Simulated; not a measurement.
Geometry relaxation, with input and output: SnS2 (part 1 of 2)

The run: geometry relaxation of SnS2 (P6₃mc, 6 atoms in the cell). Method and program: DFT PBE+D3(BJ), scalar-relativistic, plane waves, PAW, no spin polarisation.

The structure derives from a Materials Project entry. It belongs to a series of runs on one base structure; here: volume × 1.03, shape and atoms relaxed. Figures and captions count atoms from 1; the log counts them from 0 in places.

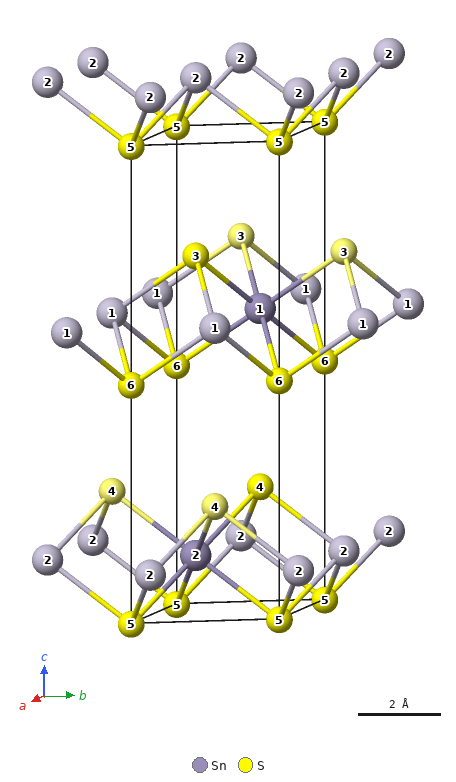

*The starting structure (ball-and-stick view of the cell of the calculation, seen slightly off an axis; neighbours outside the cell are drawn fainter; atoms are numbered from 1 in the order of the input).*

Near neighbours in the crystal (not all of them lie inside the picture): Sn has 6 S at 2.61 Å; S has 3 Sn at 2.61 Å.

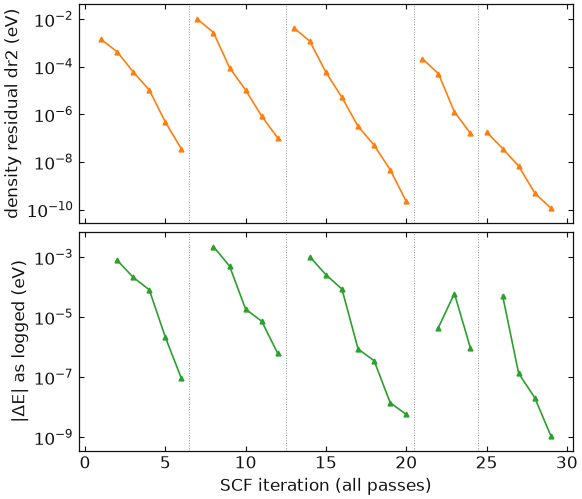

*Convergence of the self-consistent field: density residual dr2 and size of the energy change against the SCF iteration. The dotted lines part the SCF passes of the relaxation: geometry steps, rejected trials and re-solves on a re-selected basis.*

The 5 passes take 4 to 8 iterations each, 29 in all.

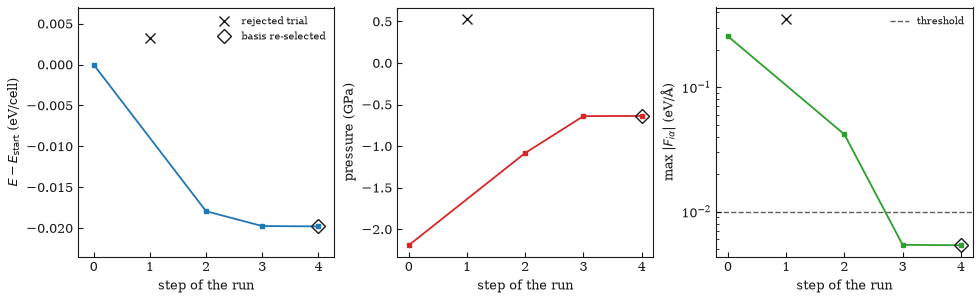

*Progress of the relaxation, step by step (the first geometry is step 0 here and step 1 in the log).*

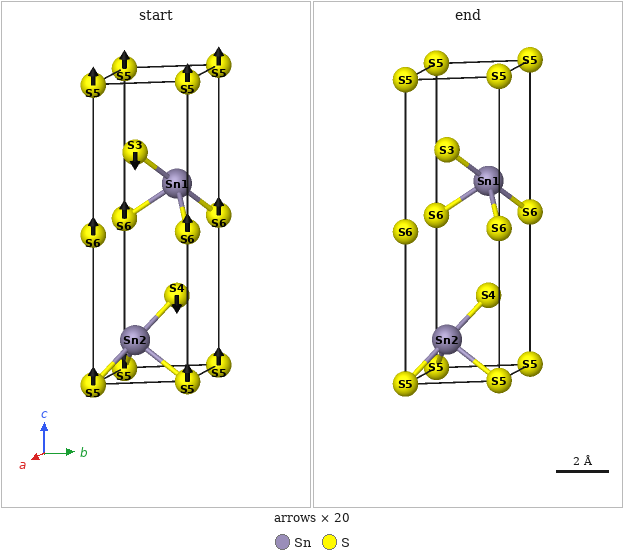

*Before (left) and after (right) the relaxation, at one scale (ball-and-stick view of the cell of the calculation, seen slightly off an axis). The black arrows give the displacements (without the part carried along by the change of the cell), magnified 20 times.*

The largest moves relative to the cell, 0.037 Å, are those of S3, S4, S5 and S6. Sn stays in place. The drawn cell changes at constant volume: a = b 3.705 → 3.678 Å (−0.7 %), c 11.768 → 11.939 Å (+1.5 %). Among the contacts that change: Sn1–S3 2.608 → 2.587 Å. The space group stays P6_3mc (No. 186). Over 3 geometry steps the energy falls by 19.7 meV per cell of the calculation. The largest force component goes from 0.26 to 0.0054 eV/Å. Pressure: −2.19 GPa at the start and −0.64 GPa at the end. The line search rejected the trial step at point 1 (counted from 0) and went back. A last SCF at the same geometry on a re-selected plane-wave basis shifts the energy by next to nothing (0.0 meV per cell of the calculation). (Atoms are counted from 1 in the order of the input.)

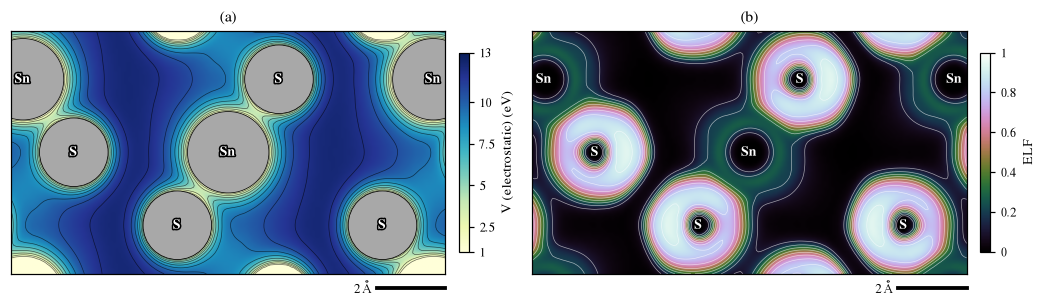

*(a) electrostatic potential (local pseudopotential plus Hartree) felt by an electron; (b) electron localisation function on the (110) plane of the conventional cell. Grey discs, where drawn, cover atomic cores.*

The section cuts through Sn and S sites. Sn–S (2.59 Å): the ELF is about 0.55 at the midpoint. Outside the cores the potential energy rises away from the atoms and is highest about 2.3 Å from the nearest atoms; outside the discs it spans about 11 eV, and its zero is arbitrary. The plotted fields are those of the smooth pseudo-waves, so they aren't physical inside the PAW spheres.

The input that produced these results follows, with the program's output.

Input
```yaml
crystal:
  lattice:
    - [3.7048299071, 0.0, 0.0]
    - [-1.8524149535, 3.2084768162, 0.0]
    - [0.0, 0.0, 11.7680606288]
  atoms:
    - { symbol: Sn, position: [0.3333333333, 0.6666666667, 0.6250803654] }
    - { symbol: Sn, position: [0.6666666667, 0.3333333333, 0.1250803654] }
    - { symbol: S, position: [0.6666666667, 0.3333333333, 0.7518804119] }
    - { symbol: S, position: [0.3333333333, 0.6666666667, 0.2518804119] }
    - { symbol: S, position: [0.0, 0.0, -0.0019587773] }
    - { symbol: S, position: [0.0, 0.0, 0.4980412227] }
basis:
  ecutwfc: 420
kpoints:
  mp_grid: { grid: [12, 12, 4] }
hamiltonian:
  xc: pbe
  dispersion: d3bj
scf:
  occupations: { method: gaussian, width: 0.02 }
output:
  forces: true
  stress: true
  eigenvalues: true
  write_density: true
  write_potential: true
  elf: true
  volumetric_format: npy
relax:
  adjacent_minimum: "off"
  f_tol: 0.01
  max_steps: 30
  cell: { stress_tol: 0.1, fix: [volume] }
```

Launched with:
```bash
dft run input.yaml --threads 1 --pin off --max-ram 2560MiB --backend cpu --events-out ev --progress --plain --runs-dir out
```

The program's output
```
Engine: dft, x86_64-unknown-linux-gnu
Pseudopotentials: kind: paw
Pseudopotential: Sn, paw, valence charge 14, recommended cutoff 420 eV (normal), Sn.paw
Pseudopotential: S, paw, valence charge 6, recommended cutoff 420 eV (normal), S.paw
Functional definition: PBE
  parameter kappa = 0.804
  parameter beta = 0.06672455060314922
  exchange = pbe_x(kappa = kappa, mu = beta*pi^2/3)
  correlation = pbe_c(beta = beta)
Crystal: 6 atoms, lattice volume = 139.885 Å³
Basis set: ecut = 420 eV, 2787 PW (Γ), exchange–correlation on 50×50×160 points (8 copies of the dense FFT grid, shifted against one another)
Bands: 32, of which v1, the nominal top of the filled ones, is band 26 counted from 1 (25 counted from 0)
Symmetry: 12 space group operations
Space group: P63mc (ITA 186), of the structure as read, at distance tolerance 5.2e-5 Å
k-points: 57 of 576 (time reversal used)
Non-local potential: Sn, projectors of the file, l = 0: 2, l = 1: 2, l = 2: 2, l = 3: 2
Non-local potential: S, projectors of the file, l = 0: 2, l = 1: 2, l = 2: 2
PAW form: soft (Blöchl's): semilocal exchange-correlation on the pseudo side does not see the compensation charge
PAW one-centre angular grid: Sn, 590 points (default); XC on 64 Gauss nodes
PAW one-centre angular grid: S, 110 points (default); XC on 64 Gauss nodes
Initial density: superposition of atomic densities (neutral atoms: chi_scale 0, normalization atom), corrected by the library's trained network
Initial wavefunctions: pseudopotential atomic-orbital guess
Functional: x = pbe(κ = 0.804, μ = 0.2195149727645171), c = pbe(β = 0.06672455060314922)
SCF iter   1: F=—  HF=-15660.766282 eV  |F-HF|=—  |Δ(HF+E_count)|=         —  Δρ=1.16e-3  dr2=1.43e-3  ethr=1.77e-3  ⟨swp⟩=7.3  Hψ=8563  notcnv=0
preconditioner: auto → Resta (q_TF=auto, 2.313 Å⁻¹)  ε∞=3.2  [insulator: Δε(μ)=1.032 eV  Ē_g=15.366 eV  σ=0.020 eV  W_gap=1.00  n_scr=38 (ndim 8)  ℏωp=22.6 eV  f_vac=0.024  D(μ)=0.00/eV (n_scr^D=0)  ε∞_Penn≈3.2]
SCF iter   2: F=—  HF=-15660.765490 eV  |F-HF|=—  |Δ(HF+E_count)|=   7.93e-4  Δρ=6.31e-4  dr2=4.25e-4  ethr=2.74e-6  ⟨swp⟩=2.0  Hψ=3841  notcnv=0  defer=22
SCF iter   3: F=—  HF=-15660.765703 eV  |F-HF|=—  |Δ(HF+E_count)|=   2.13e-4  Δρ=2.70e-4  dr2=6.11e-5  ethr=8.17e-7  ⟨swp⟩=2.0  Hψ=3199  notcnv=0  defer=22
SCF iter   4: F=—  HF=-15660.765784 eV  |F-HF|=—  |Δ(HF+E_count)|=   8.17e-5  Δρ=1.03e-4  dr2=1.05e-5  ethr=1.17e-7  ⟨swp⟩=3.0  Hψ=3465  notcnv=0  defer=22
SCF iter   5: F=—  HF=-15660.765782 eV  |F-HF|=—  |Δ(HF+E_count)|=   2.17e-6  Δρ=1.69e-5  dr2=4.76e-7  ethr=2.01e-8  ⟨swp⟩=2.0  Hψ=3198  notcnv=0  defer=22
SCF iter   6: F=-15660.765782 eV  HF=-15660.765782 eV  |F-HF|=1.06e-8  |Δ(HF+E_count)|=   9.06e-8  Δρ=4.58e-6  dr2=3.54e-8  ethr=1.92e-10  ⟨swp⟩=13.3  Hψ=14393  notcnv=0
SCF 1 converged in 6 iterations: F = -15660.765782 eV  dr2 = 3.54e-8
  greatest PAW one-centre occupation: 0.993 electrons in one spin orbital (limit 2), on the Sn atom at site 1 (counted from 0), in its partial waves of l = 2
relax step   1: F+E_penalty+E_count = -15660.76578218 eV  Δ(F+E_penalty+E_count) = +0.000e0 eV  max|allowed force component| = 2.565e-1 eV/Å  Δτ_max = 0.0000 Å  P = -2.192 GPa  Ω = 139.885 Å³  fix = [volume]  reactions: volume -2.192 GPa  (6 SCF iters, dr2 threshold 1.00e-7 eV, accepted)
Basis set: ecut = 420 eV, 2751 PW (Γ), exchange–correlation on 50×50×160 points (8 copies of the dense FFT grid, shifted against one another)
Initial density: handed on by an earlier stage of this run
Initial wavefunctions: those handed on with the density
iter 1 solved again at ethr=2.03e-5 eV; its pass at ethr=3.10e-3 eV (dr2=1.05e-2 eV) is discarded
SCF iter   1: F=—  HF=-15660.765248 eV  |F-HF|=—  |Δ(HF+E_count)|=         —  Δρ=2.99e-3  dr2=1.01e-2  ethr=2.03e-5  ⟨swp⟩=2.1  Hψ=10333  notcnv=0
preconditioner: auto → Resta (q_TF=auto, 2.313 Å⁻¹)  ε∞=3.1  [insulator: Δε(μ)=1.276 eV  Ē_g=15.565 eV  σ=0.020 eV  W_gap=1.00  n_scr=38 (ndim 8)  ℏωp=22.6 eV  f_vac=0.034  D(μ)=0.00/eV (n_scr^D=0)  ε∞_Penn≈3.1]
SCF iter   2: F=—  HF=-15660.763005 eV  |F-HF|=—  |Δ(HF+E_count)|=   2.24e-3  Δρ=1.58e-3  dr2=2.73e-3  ethr=1.95e-5  ⟨swp⟩=2.5  Hψ=2688  notcnv=0
SCF iter   3: F=—  HF=-15660.762502 eV  |F-HF|=—  |Δ(HF+E_count)|=   5.04e-4  Δρ=2.01e-4  dr2=9.17e-5  ethr=5.25e-6  ⟨swp⟩=2.1  Hψ=2721  notcnv=0
SCF iter   4: F=—  HF=-15660.762483 eV  |F-HF|=—  |Δ(HF+E_count)|=   1.85e-5  Δρ=8.18e-5  dr2=1.05e-5  ethr=1.76e-7  ⟨swp⟩=2.4  Hψ=2850  notcnv=0
SCF iter   5: F=—  HF=-15660.762491 eV  |F-HF|=—  |Δ(HF+E_count)|=   7.33e-6  Δρ=1.84e-5  dr2=8.45e-7  ethr=2.02e-8  ⟨swp⟩=2.3  Hψ=2816  notcnv=0
SCF iter   6: F=-15660.762491 eV  HF=-15660.762491 eV  |F-HF|=1.92e-8  |Δ(HF+E_count)|=   6.20e-7  Δρ=6.46e-6  dr2=1.01e-7  ethr=1.15e-9  ⟨swp⟩=11.9  Hψ=14040  notcnv=0
SCF 2 converged in 6 iterations: F = -15660.762491 eV  dr2 = 1.01e-7
  greatest PAW one-centre occupation: 0.993 electrons in one spin orbital (limit 2), on the Sn atom at site 0 (counted from 0), in its partial waves of l = 2
relax step   2: F+E_penalty+E_count = -15660.76249123 eV  Δ(F+E_penalty+E_count) = +3.291e-3 eV  max|allowed force component| = 3.542e-1 eV/Å  Δτ_max = 0.0638 Å  P = +0.532 GPa  Ω = 139.885 Å³  energy of the carried Pulay correction = -1.685e-17 eV  fix = [volume]  (6 SCF iters, dr2 threshold 6.00e-7 eV, rejected (line search))
iter 1 solved again at ethr=7.40e-6 eV; its pass at ethr=3.10e-3 eV (dr2=3.85e-3 eV) is discarded
SCF iter   1: F=—  HF=-15660.784904 eV  |F-HF|=—  |Δ(HF+E_count)|=         —  Δρ=1.86e-3  dr2=4.35e-3  ethr=7.40e-6  ⟨swp⟩=3.3  Hψ=10688  notcnv=0
preconditioner: auto → Resta (q_TF=auto, 2.313 Å⁻¹)  ε∞=3.1  [insulator: Δε(μ)=1.125 eV  Ē_g=15.458 eV  σ=0.020 eV  W_gap=1.00  n_scr=38 (ndim 8)  ℏωp=22.6 eV  f_vac=0.028  D(μ)=0.00/eV (n_scr^D=0)  ε∞_Penn≈3.1]
SCF iter   2: F=—  HF=-15660.783882 eV  |F-HF|=—  |Δ(HF+E_count)|=   1.02e-3  Δρ=9.84e-4  dr2=1.18e-3  ethr=7.40e-6  ⟨swp⟩=2.1  Hψ=2717  notcnv=0
SCF iter   3: F=—  HF=-15660.783623 eV  |F-HF|=—  |Δ(HF+E_count)|=   2.59e-4  Δρ=1.49e-4  dr2=5.83e-5  ethr=2.27e-6  ⟨swp⟩=2.5  Hψ=2646  notcnv=0
SCF iter   4: F=—  HF=-15660.783709 eV  |F-HF|=—  |Δ(HF+E_count)|=   8.60e-5  Δρ=5.96e-5  dr2=5.13e-6  ethr=1.12e-7  ⟨swp⟩=2.1  Hψ=2525  notcnv=0
SCF iter   5: F=—  HF=-15660.783710 eV  |F-HF|=—  |Δ(HF+E_count)|=   8.75e-7  Δρ=1.19e-5  dr2=3.13e-7  ethr=9.86e-9  ⟨swp⟩=2.3  Hψ=2654  notcnv=0
SCF iter   6: F=—  HF=-15660.783710 eV  |F-HF|=—  |Δ(HF+E_count)|=   3.54e-7  Δρ=4.58e-6  dr2=5.07e-8  ethr=6.02e-10  ⟨swp⟩=2.0  Hψ=2639  notcnv=0
SCF iter   7: F=—  HF=-15660.783710 eV  |F-HF|=—  |Δ(HF+E_count)|=   1.42e-8  Δρ=1.61e-6  dr2=4.69e-9  ethr=9.74e-11  ⟨swp⟩=2.0  Hψ=2438  notcnv=0
SCF iter   8: F=-15660.783710 eV  HF=-15660.783710 eV  |F-HF|=4.84e-10  |Δ(HF+E_count)|=   5.73e-9  Δρ=3.43e-7  dr2=2.19e-10  ethr=1.00e-12  ⟨swp⟩=5.9  Hψ=10472  notcnv=0
the search or the solves at the SCF's close seem to have found levels that the self-consistency loop had missed (the run counts 1). By its estimate they hold under 1e-12 electrons; where the run keeps them, the occupations were computed again with them
SCF 3 converged in 8 iterations: F = -15660.783710 eV  dr2 = 2.19e-10
```

Time and hardware: the PBE+D3(BJ) fixed-volume relaxation behind this (6 atoms in its input) took 2.2 min (wall time) on one thread of Intel Xeon at 2.7 GHz, with a peak memory of 0.52 GiB. The host was shared with other jobs. The program was a development build.
